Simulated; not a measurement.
# Energy of ScAg along an even scaling of the cell

System: ScAg (2 atoms in the cell).
Method: DFT, PBEsol, PAW with the program's default frozen-core files, scalar-relativistic; elastic constants from stresses of strained cells, no spin polarisation.

The 7 runs differ only in the geometry, by an even scaling of the cell at fixed fractional positions. The structure derives from an entry of the Crystallography Open Database.

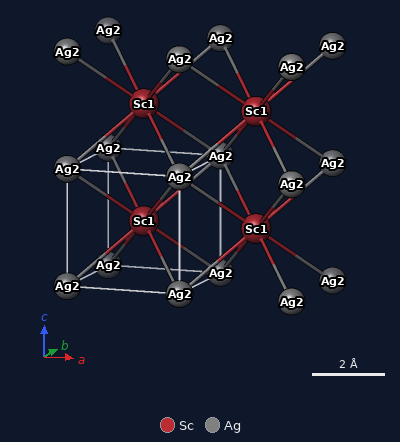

Figure 1. The structure of run 4 (ball-and-stick view of the cell of the calculation, repeated 2 × 1 × 2, seen slightly off an axis; atoms are numbered from 1 in the order of the input).

## Input of run 4
```yaml
crystal:
  lattice:
    - [3.33770720976, 0.0, 0.0]
    - [0.0, 3.33770720976, 0.0]
    - [0.0, 0.0, 3.33770720976]
  atoms:
    - { symbol: Sc, position: [0.5, 0.5, 0.5] }
    - { symbol: Ag, position: [0.0, 0.0, 0.0] }
kpoints:
  mp_grid: { grid: [14, 14, 14] }
scf:
  occupations: { method: fermi_dirac, width: 0.08 }
hamiltonian:
  xc: pbesol
  pseudopotentials: { kind: paw }
elastic:
  mode: relaxed_ion
  stencil: two_point
  amplitude: 0.005
```

Command:
```bash
dft run input.yaml --threads 1 --pin off --max-ram 3072MiB --backend cpu --events-out ev --progress --plain --runs-dir out
```

Lattice vectors (Å) and fractional positions of run 4:
```
   3.337707    0.000000    0.000000
   0.000000    3.337707    0.000000
   0.000000    0.000000    3.337707
Sc  0.500000  0.500000  0.500000
Ag  0.000000  0.000000  0.000000
```

Run 3 differs from it as follows:
```diff
-    - [3.33770720976, 0.0, 0.0]
-    - [0.0, 3.33770720976, 0.0]
-    - [0.0, 0.0, 3.33770720976]
+    - [3.3090739897, 0.0, 0.0]
+    - [0.0, 3.3090739897, 0.0]
+    - [0.0, 0.0, 3.3090739897]
```

## Results, with one run withheld

```tsv
run	volume per atom (Å³)	free energy per atom, from the lowest run given (meV)	pressure (GPa)
1	17.092	94.58	14.98
2	17.696	47.74	10.00
3	18.117	?	?
4	18.592	9.24	4.03
5	18.954	2.46	2.01
6	19.152	0.61	0.98
7	19.354	0.00	0.00
```

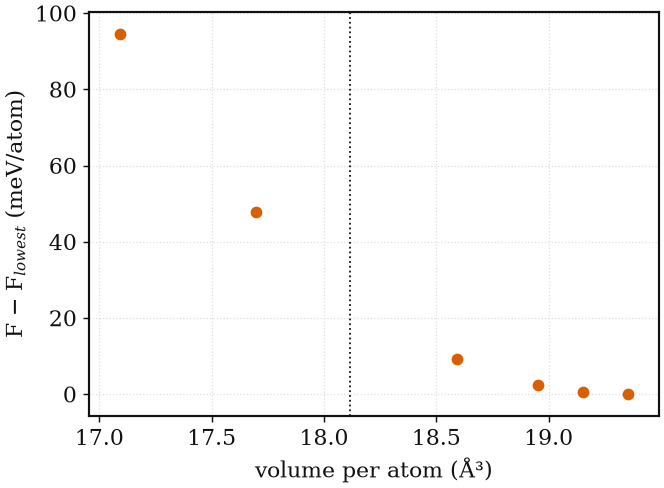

Figure 2. Free energy per atom of the runs given; the dotted line marks run 3.

Estimate the energy of run 3 from the others.

A cubic polynomial in V^(−2/3) (the Birch–Murnaghan form), fitted to the 6 runs given, misses them by at most 0.01 meV per atom. With x = V^(−2/3) − 0.14326 Å⁻², it reads F = 13.413 + 5929.6 x + 6.5956e+05 x² + 9.806e+05 x³ (meV per atom). At run 3 it gives 25.48 meV per atom, and the run itself gives 25.48. The slope of the fit gives a pressure −dF/dV of 7.00 GPa there, and the run prints 7.01 GPa. The fit has no minimum inside this range.

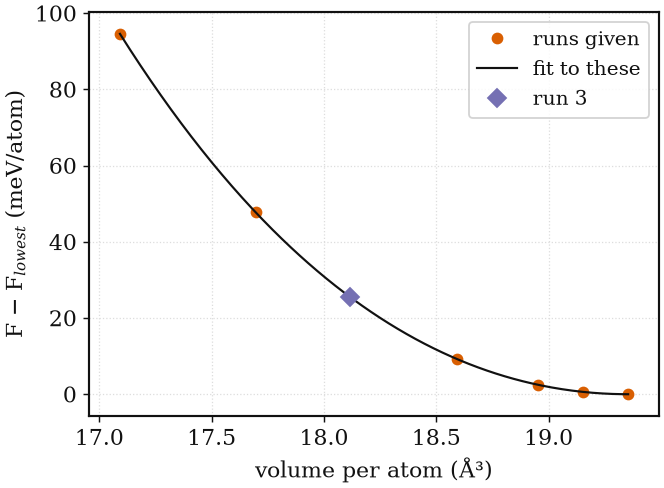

Figure 3. The fit and the withheld run.

## Output, shortened to warnings, some set-up lines, iterations and results (run 3)
```
Basis set: ecut = 420 eV, 739 PW (Γ), exchange–correlation on 48×48×48 points (8 copies of the dense FFT grid, shifted against one another)
Symmetry: 48 space group operations
k-points: 120 of 2744
Initial density: superposition of atomic densities (neutral atoms: chi_scale 0, normalization atom), corrected by the library's trained network
[...]
SCF iter   1: F=—  HF=-9634.203025 eV  |F-HF|=—  |Δ(HF+E_count)|=         —  Δρ=9.12e-3  dr2=2.98e-2  ethr=1.77e-3  ⟨swp⟩=4.0  Hψ=8747  notcnv=0
SCF iter   2: F=—  HF=-9634.195753 eV  |F-HF|=—  |Δ(HF+E_count)|=   7.27e-3  Δρ=3.96e-3  dr2=6.59e-3  ethr=9.94e-5  ⟨swp⟩=2.9  Hψ=4293  notcnv=0
SCF iter   3: F=—  HF=-9634.193506 eV  |F-HF|=—  |Δ(HF+E_count)|=   2.25e-3  Δρ=5.32e-4  dr2=8.21e-5  ethr=2.20e-5  ⟨swp⟩=2.1  Hψ=3905  notcnv=0
SCF iter   4: F=—  HF=-9634.193482 eV  |F-HF|=—  |Δ(HF+E_count)|=   2.37e-5  Δρ=1.43e-4  dr2=4.87e-6  ethr=2.74e-7  ⟨swp⟩=2.1  Hψ=3206  notcnv=0
SCF iter   5: F=—  HF=-9634.193483 eV  |F-HF|=—  |Δ(HF+E_count)|=   6.20e-7  Δρ=2.03e-5  dr2=1.19e-7  ethr=1.62e-8  ⟨swp⟩=2.0  Hψ=3999  notcnv=0
[... 30 lines ...]
SCF iter   3: F=—  HF=-9634.193310 eV  |F-HF|=—  |Δ(HF+E_count)|=   6.97e-9  Δρ=1.47e-6  dr2=5.33e-11  ethr=7.54e-12  ⟨swp⟩=2.0  Hψ=9603  notcnv=0
SCF iter   4: F=—  HF=-9634.193310 eV  |F-HF|=—  |Δ(HF+E_count)|=  4.29e-10  Δρ=1.95e-7  dr2=2.17e-12  ethr=1.78e-13 (applied; sched 1.00e-12)  ⟨swp⟩=2.2  Hψ=11769  notcnv=0
SCF iter   5: F=—  HF=-9634.193310 eV  |F-HF|=—  |Δ(HF+E_count)|=  7.28e-12  Δρ=3.93e-8  dr2=3.02e-13  ethr=1.00e-12  ⟨swp⟩=4.0  Hψ=28092  notcnv=0
SCF iter   6: F=-9634.193310 eV  HF=-9634.193310 eV  |F-HF|=3.64e-12  |Δ(HF+E_count)|=  3.64e-12  Δρ=3.75e-9  dr2=1.93e-15  ethr=1.00e-12  ⟨swp⟩=4.0  Hψ=26368  notcnv=0
SCF 5 converged in 6 iterations: F = -9634.193310 eV  dr2 = 1.93e-15
SCF converged after 8 iterations
Free energy (F): -9634.193483 eV
Harris-Foulkes:  -9634.193483 eV  (|F-HF|=1.82e-12)
Internal energy: -9634.157525 eV  (E = F + TS)
E sigma→0 (E₀):  -9634.175504 eV
Entropy (-TS):   -0.035958 eV (-17.979 meV/atom)
Fermi energy:    15.180046 eV
--- Per-component energies (eV) ---
  E_band       = -400.166467
  E_kinetic    = 790.424972
  E_local      = -3195.057291  (includes V_loc(G=0)·N_el)
  E_nonlocal   = 162.843125
  E_hartree    = 1365.536525
  E_xc         = -289.435377
  E_vxc        = -366.137671  (∫ρ·V_xc dr)
  E_paw        = -4764.029506  (= ΣΔE_a)
  E_vpaw       = -523.312942  (= ΣTr[D̂ρ^β])
  E_aug_tail   = 0.000287  (compensation charges beyond the density's cutoff)
  E_ewald      = -3704.892024
  E_core_change = 0.451764  (= ΣΔE_core)
  E_smearing   = -0.035958  (= −TS)
  E_closure    = 0.000000  (closes the sum)
  Σ components = -9634.193483   (vs F -9634.193483, Δ=0.00e0)
--- Forces (eV/Å), atoms counted from 1 ---
  atom   1  Sc     0.00000000    -0.00000000     0.00000000
  atom   2  Ag    -0.00000000     0.00000000    -0.00000000
  max |Σ_I F_I| component: 3.56e-29 eV/Å
--- Stress (GPa, compression-positive) ---
        7.007608       0.000000       0.000000
       -0.000000       7.007608       0.000000
        0.000000       0.000000       7.007608
  P = ⅓ Tr σ = 7.0076 GPa (70.076 kbar)
--- Elastic constants: 2 strain directions × 2 members + reference (group order 48) ---
  dense FFT box of the reference and of every strained cell: 24×24×24
  strains applied: 11, 23; error gains: componentwise 1.00 (the most a stress slope's error grows in a printed constant), spectral 1.73 (1 for all six strains in a standard setting)
  C = ∂σ_k/∂η_j (tension-positive GPa; Voigt order 11 22 33 23 13 12):
       141.105    111.829    111.829     -0.000     -0.000     -0.000
       111.829    141.105    111.829     -0.000     -0.000     -0.000
       111.829    111.829    141.105     -0.000     -0.000     -0.000
        -0.000     -0.000     -0.000     58.008      0.000      0.000
         0.000      0.000     -0.000      0.000     58.008      0.000
         0.000     -0.000      0.000      0.000      0.000     58.008
  reference stress σ⁰ (GPa):     -7.008     -7.008     -7.008     -0.000     -0.000      0.000
  C* (energy form; C + prestress term) asymmetry max|C*_kj − C*_jk| = 7.105e-14 GPa — a small one proves nothing (zero by symmetry where the batch's group is 432, −43m or m−3m); a large one is finite-difference/SCF noise where every solve meets its electron count
  moduli (Voigt/Reuss/Hill, GPa): K = 121.59/121.59/121.59   G = 40.66/26.55/33.60   E = 92.31   ν = 0.373
  mechanically stable: yes (min eigenvalue of sym C = 29.28 GPa)
[...]
```

Run times: 7 timed runs behind this (PBEsol elastic-constant; inputs of 2 atoms) took 25 to 27 s of wall time each (median 27 s), on one thread of Intel Xeon 6975P-C (Granite Rapids). The hosts were shared, so the times are rough. The program was a development build.
